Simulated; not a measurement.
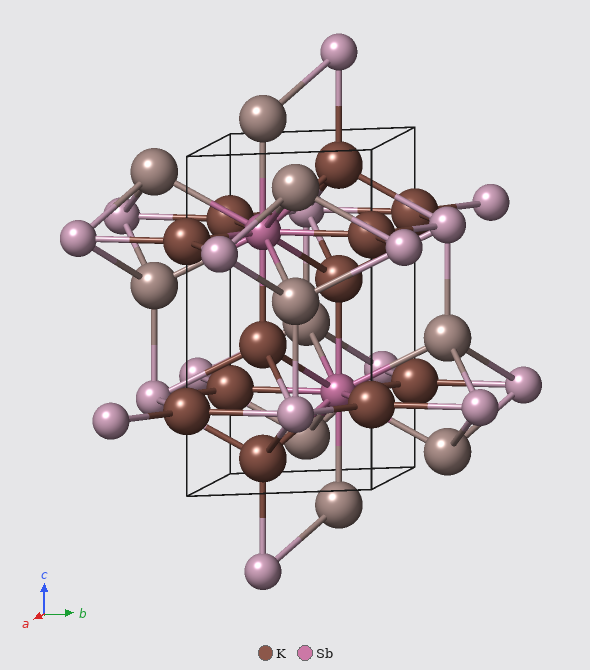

Structure drawing (ball-and-stick), viewed slightly off an axis. The frame is the conventional unit cell; atoms at its boundary are shown with their periodic copies. The bonded neighbours beyond the faces are included, in fainter colours.

K3Sb, space group P6_3/mmc (No. 194), a = 6.072 Å, b = 6.072 Å, c = 10.765 Å, α = 90.00°, β = 90.00°, γ = 120.00°. The cell started as a structure listed in the Materials Project. Earlier steps of the study may have refined or changed the cell and positions. A calculation with the program used it as input.

This one geometry was computed with an electronic-structure code (DFT, plane waves, PAW) at six levels of theory: LDA, r2SCAN, HSE06, PBE0, PBE and PBE with spin-orbit coupling. It was relaxed beforehand with r2SCAN.

**Which level gives the highest pressure at this volume, and what does that say about its equilibrium volume?**

Highest: r2SCAN (0.0 GPa), HSE06 (0.1 GPa), PBE0 (0.1 GPa), PBE (0.3 GPa) and PBE with spin-orbit coupling (0.3 GPa), which points to the largest equilibrium volume. Lowest, with the smallest volume: LDA (-1.2 GPa). Levels within 0.5 GPa of each other can't be told apart.

**How does the band gap change with the level of theory?**

LDA: a gap of 0.31 eV, indirect; PBE with spin-orbit coupling: a gap of 0.32 eV, direct; PBE: a gap of 0.44 eV, indirect; r2SCAN: a gap of 0.81 eV, indirect; HSE06: a gap of 0.94 eV, indirect, though the smallest direct gap is only 5 meV larger; PBE0: a gap of 1.51 eV, direct.

**Collect the results in a table.**

| level | cutoff (eV) | k-mesh of the run's cell | gap (eV) | pressure (GPa) |
| --- | --- | --- | --- | --- |
| LDA | 420 | 6×6×4 | 0.31 | -1.2 |
| r2SCAN | 500 | 6×6×4 | 0.81 | 0.0 |
| HSE06 | 420 | 6×6×2 | 0.94 | 0.1 |
| PBE0 | 420 | 6×6×2 | 1.51 | 0.1 |
| PBE | 420 | 6×6×4 | 0.44 | 0.3 |
| PBE with spin-orbit coupling | 420 | 6×6×4 | 0.32 | 0.3 |

Gaps are taken on the k-mesh, the band path or extra points of each run.

Run times: 6 timed runs behind this (inputs of 8 atoms) took 8.3 to 92 s of wall time each (median 19 s), on 2 threads of AMD EPYC 7R13 (Zen 3), plus one NVIDIA H100 GPU for 3 of the runs. Of these: LDA single point, 8.3 s on 2 threads; PBE band structure, 19 s on 2 threads; r2SCAN single point, 19 s on 2 threads; HSE06 single point, 79 s on one NVIDIA H100 GPU, with 2 threads; PBE0 single point, 92 s on one NVIDIA H100 GPU, with 2 threads. The times give a sense of scale, and aren't a controlled comparison. The hosts were shared with other jobs. The program was a development build.
